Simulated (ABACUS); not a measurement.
# Geometry relaxation, with input and output: HfN (part 1 of 3)

System: HfN (F-43m, 2 atoms in the cell).
Method: Kohn-Sham DFT of a periodic cell, PBE, PseudoDojo NC SR 0.4.1 PBE standard, no spin polarisation (ABACUS 3.10.1).

The structure derives from a Materials Project entry. It belongs to a series of runs on one base structure; here: pressure_kbar = 100.

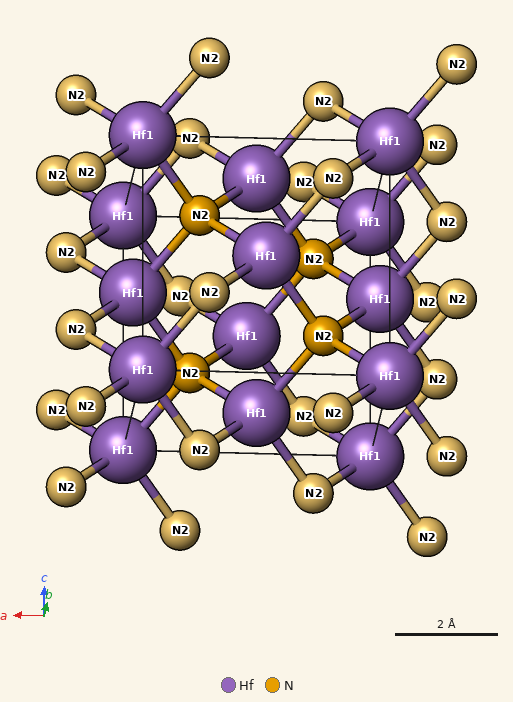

**Figure 1.** The input geometry (ball-and-stick view of the cell 4 times as large as that of the calculation, set on its symmetry axes, seen at an oblique angle; neighbours outside the cell are drawn fainter; atoms are numbered from 1 in the order of the input). An atom can appear more than once, as a periodic image.

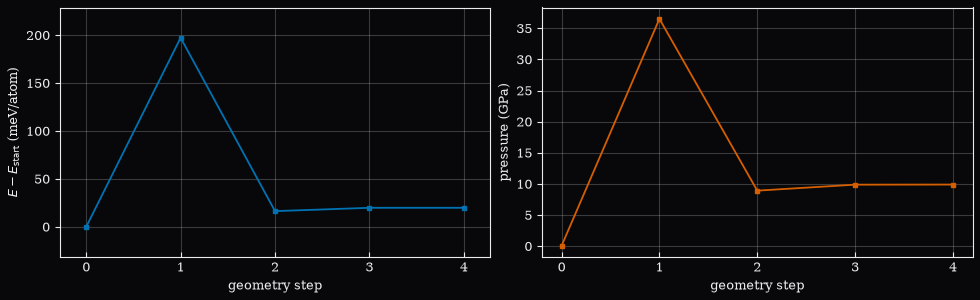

**Figure 2.** Progress of the relaxation, step by step (steps are counted from 0).

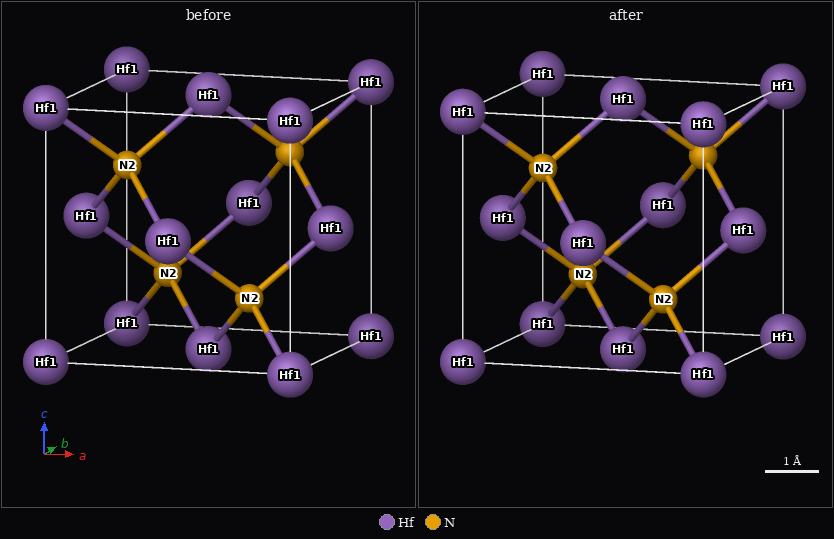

**Figure 3.** Before (left) and after (right) the relaxation, at one scale (ball-and-stick view of the cell 4 times as large as that of the calculation, set on its symmetry axes, seen slightly off an axis). The energy rises by 19.9 meV per atom in 4 geometry steps. All forces vanish by symmetry, so only the cell relaxes. Pressure: 0.07 GPa at the start and 9.90 GPa at the end. The atoms keep their places relative to the cell (all moves are under 0.005 Å). Cell: a = b = c 4.910 → 4.835 Å (−1.5 %). Volume −4.5 %. Distances before and after: Hf1–N2 2.126 → 2.094 Å. The space group stays F-43m (No. 216). (Atoms are counted from 1 in the order of the input.)

The input that produced these results follows, with the program's output.

### Input file
```
INPUT_PARAMETERS
suffix              HfN
calculation         cell-relax
basis_type          pw
pseudo_dir          ./
symmetry            1
dft_functional      pbe
ecutwfc             84
pseudo_rcut         7
nspin               1
nbands              13
ks_solver           dav
smearing_method     fd
smearing_sigma      0.00367493
scf_thr             1e-08
scf_nmax            100
mixing_type         broyden
mixing_beta         0.7
cal_force           1
cal_stress          1
relax_nmax          60
force_thr_ev        0.005
relax_method        cg
out_stru            1
stress_thr          1
press1              100
press2              100
press3              100
kpar                4
```

### File STRU
```
ATOMIC_SPECIES
Hf 178.4900 Hf.upf
N 14.0070 N.upf

LATTICE_CONSTANT
1.8897261246

LATTICE_VECTORS
0.0000000000 2.4548220000 2.4548220000
2.4548220000 0.0000000000 2.4548220000
2.4548220000 2.4548220000 0.0000000000

ATOMIC_POSITIONS
Direct

Hf
0.0
1
0.0000000000 0.0000000000 0.0000000000 1 1 1

N
0.0
1
0.2500000000 0.2500000000 0.2500000000 1 1 1
```

### File KPT
```
K_POINTS
0
Gamma
6 6 6 0 0 0
```

Run as:
```bash
OMP_NUM_THREADS=1 mpirun -np 4 abacus > log
```

### Log
```
ABACUS v3.10.1

               Atomic-orbital Based Ab-initio Computation at UStc

 ------------------------------------------------------------------------------------

 READING GENERAL INFORMATION
                           global_out_dir = OUT.HfN/
                           global_in_card = INPUT
                               pseudo_dir = ./
                              orbital_dir =
                                    DSIZE = 4
                                    GSIZE = 1

 READING UNITCELL INFORMATION
                                    ntype = 2
                  lattice constant (Bohr) = 1.88973
              lattice constant (Angstrom) = 1

 READING ATOM TYPE 1
                               atom label = Hf
                      L=0, number of zeta = 1
                      L=1, number of zeta = 1
                      L=2, number of zeta = 1
             number of atom for this type = 1

 READING ATOM TYPE 2
                               atom label = N
                      L=0, number of zeta = 1
                      L=1, number of zeta = 1
                      L=2, number of zeta = 1
             number of atom for this type = 1

                        TOTAL ATOM NUMBER = 2
DIRECT COORDINATES
    atom                   x                   y                   z     mag                  vx                  vy                  vz
taud_Hf1            0.0000000000        0.0000000000        0.0000000000  0.0000        0.0000000000        0.0000000000        0.0000000000
taud_N1            0.2500000000        0.2500000000        0.2500000000  0.0000        0.0000000000        0.0000000000        0.0000000000

                          Volume (Bohr^3) = 199.658
                             Volume (A^3) = 29.5862

 Lattice vectors: (Cartesian coordinate: in unit of a_0)
                   +0            +2.45482            +2.45482
             +2.45482                  +0            +2.45482
             +2.45482            +2.45482                  +0
 Reciprocal vectors: (Cartesian coordinate: in unit of 2 pi/a_0)
            -0.203681           +0.203681           +0.203681
            +0.203681           -0.203681           +0.203681
            +0.203681           +0.203681           -0.203681
 The esolver type has been set to : ksdft_pw

                PAO radial cut off (Bohr) = 7

 Read in pseudopotential file is Hf.upf
                     pseudopotential type = NC
          exchange-correlation functional = PBE
                 nonlocal core correction = 1
                        valence electrons = 12
                                     lmax = 3
                           number of zeta = 4
                     number of projectors = 8
                           L of projector = 0
                           L of projector = 0
                           L of projector = 1
                           L of projector = 1
                           L of projector = 2
                           L of projector = 2
                           L of projector = 3
                           L of projector = 3
                PAO radial cut off (Bohr) = 7

 Read in pseudopotential file is N.upf
                     pseudopotential type = NC
          exchange-correlation functional = PBE
                 nonlocal core correction = 1
                        valence electrons = 5
                                     lmax = 1
                           number of zeta = 2
                     number of projectors = 4
                           L of projector = 0
                           L of projector = 0
                           L of projector = 1
                           L of projector = 1
     initial pseudo atomic orbital number = 14

 SETUP THE ELECTRONS NUMBER
            electron number of element Hf = 12
      total electron number of element Hf = 12
             electron number of element N = 5
       total electron number of element N = 5
            AUTOSET number of electrons:  = 17
                           occupied bands = 9
                                   NBANDS = 13
                                   NLOCAL = 18

%%%%%%%%%%%%%%%%%%%%%%%%%%%%%%%%%%%%%%%%%%%%%%%%%%%%%%%%%%%%%%%%%%%%%%%%%%%%%%%%%%%%%%%%%%%%%%%%%%%%%%%%%%
 Warning: the number of valence electrons in pseudopotential > 4 for Hf: [Xe] 4f14 5d2 6s2
 Pseudopotentials with additional electrons can yield (more) accurate outcomes, but may be less efficient.
 If you're confident that your chosen pseudopotential is appropriate, you can safely ignore this warning.
%%%%%%%%%%%%%%%%%%%%%%%%%%%%%%%%%%%%%%%%%%%%%%%%%%%%%%%%%%%%%%%%%%%%%%%%%%%%%%%%%%%%%%%%%%%%%%%%%%%%%%%%%%

 SETUP THE PLANE WAVE BASIS
 energy cutoff for charge/potential (unit:Ry) = 336
            fft grid for charge/potential = [ 40, 40, 40 ]
                        fft grid division = [ 1, 1, 1 ]
        big fft grid for charge/potential = [ 40, 40, 40 ]
                                     nbxx = 64000
                                     nrxx = 64000

 SETUP PLANE WAVES FOR CHARGE/POTENTIAL
                    number of plane waves = 20827
                         number of sticks = 1003

 PARALLEL PW FOR CHARGE/POTENTIAL
     PROC   COLUMNS(POT)             PW
        1           1003          20827
 --------------- sum -------------------
        1           1003          20827
                            number of |g| = 247
                                  max |g| = 30.3262
                                  min |g| = 0

----------- Double Check Mixing Parameters Begin ------------
mixing_type: broyden
mixing_beta: 0.7
mixing_gg0: 1
mixing_gg0_min: 0.1
mixing_ndim: 8
----------- Double Check Mixing Parameters End ------------

 LATTICE VECTORS: (CARTESIAN COORDINATE: IN UNIT OF A0)
                   +0            +2.45482            +2.45482
             +2.45482                  +0            +2.45482
             +2.45482            +2.45482                  +0
                       right hand lattice = 1
                                   NORM_A = 3.47164
                                   NORM_B = 3.47164
                                   NORM_C = 3.47164
                           ALPHA (DEGREE) = 60
                           BETA  (DEGREE) = 60
                           GAMMA (DEGREE) = 60

 The lattice vectors have been changed (STRU_SIMPLE.cif)

(for optimal symmetric configuration:)
                             BRAVAIS TYPE = 3
                     BRAVAIS LATTICE NAME = 03. Cubic F (face-centered)
                                    ibrav = 3
                                    IBRAV = 3
                                  BRAVAIS = FACE CENTERED CUBIC
                       LATTICE CONSTANT A = 4.90964
Original cell was already a primitive cell.
                        ROTATION MATRICES = 48
              PURE POINT GROUP OPERATIONS = 24
                   SPACE GROUP OPERATIONS = 24
                                       C2 = 3
                                       C3 = 8
                                       C4 = 0
                                       C6 = 0
                                       S1 = 6
                                       S3 = 0
                                       S4 = 6
                                       S6 = 0
                              POINT GROUP = T_d
                                       C2 = 3
                                       C3 = 8
                                       C4 = 0
                                       C6 = 0
                                       S1 = 6
                                       S3 = 0
                                       S4 = 6
                                       S6 = 0
               POINT GROUP IN SPACE GROUP = T_d

 SETUP K-POINTS
                                    nspin = 1
                   Input type of k points = Monkhorst-Pack(Gamma)
                                   nkstot = 216
                       right hand lattice = 1
(for reciprocal lattice: )
                             BRAVAIS TYPE = 2
                     BRAVAIS LATTICE NAME = 02. Cubic I (body-centered)
                                    ibrav = 2
                       right hand lattice = 1
(for k-lattice: )
                             BRAVAIS TYPE = 2
                     BRAVAIS LATTICE NAME = 02. Cubic I (body-centered)
                                    ibrav = 2
                       right hand lattice = 1
                        ROTATION MATRICES = 48
                               nkstot_ibz = 16
K-POINTS REDUCTION ACCORDING TO SYMMETRY
     IBZ    DIRECT_X    DIRECT_Y    DIRECT_Z  WEIGHT  ibz2bz
       1  0.00000000  0.00000000  0.00000000  0.0046       0
       2  0.16666667  0.16666667  0.16666667  0.0370       1
       3  0.33333333  0.33333333  0.33333333  0.0370       2
       4  0.50000000  0.50000000  0.50000000  0.0185       3
       5  0.16666667  0.16666667  0.00000000  0.0278       7
       6  0.33333333  0.33333333  0.16666667  0.1111       8
       7  0.50000000  0.50000000  0.33333333  0.1111       9
       8  0.50000000  0.33333333  0.33333333  0.1111      10
       9  0.33333333  0.16666667  0.16666667  0.0556      11
      10  0.33333333  0.33333333  0.00000000  0.0278      14
      11  0.50000000  0.50000000  0.16666667  0.1111      15
      12 -0.33333333  0.33333333  0.33333333  0.0556      16
      13  0.50000000  0.50000000  0.00000000  0.0139      21
      14  0.50000000  0.33333333  0.16666667  0.1111      51
      15  0.50000000  0.33333333 -0.33333333  0.1111      52
      16  0.50000000  0.33333333 -0.16666667  0.0556      58

                               nkstot now = 16
[... K-POINTS DIRECT COORDINATES: 16 rows ...]

           k-point number in this process = 4
       minimum distributed K point number = 4
[... stars of the k points ...]

[... K-POINTS CARTESIAN COORDINATES: 4 rows ...]

[... K-POINTS DIRECT COORDINATES: 4 rows ...]

 SETUP PLANE WAVES FOR WAVE FUNCTIONS
     energy cutoff for wavefunc (unit:Ry) = 84
              fft grid for wave functions = [ 40, 40, 40 ]
                    number of plane waves = 3119
                         number of sticks = 283

 PARALLEL PW FOR WAVE FUNCTIONS
     PROC   COLUMNS(POT)             PW
        1            283           3119
 --------------- sum -------------------
        1            283           3119

 SETUP NONLOCAL PSEUDOPOTENTIALS IN PLANE WAVE BASIS
 Hf non-local projectors:
 projector 1 L=0
 projector 2 L=0
 projector 3 L=1
 projector 4 L=1
 projector 5 L=2
 projector 6 L=2
 projector 7 L=3
 projector 8 L=3
 N non-local projectors:
 projector 1 L=0
 projector 2 L=0
 projector 3 L=1
 projector 4 L=1
      TOTAL NUMBER OF NONLOCAL PROJECTORS = 40

 Init Non-Local PseudoPotential table :
 Init Non-Local-Pseudopotential done.

                                     npwx = 2637

 Make real space PAO into reciprocal space.
       max mesh points in Pseudopotential = 701
     dq(describe PAO in reciprocal space) = 0.01
                                    max q = 1841
```
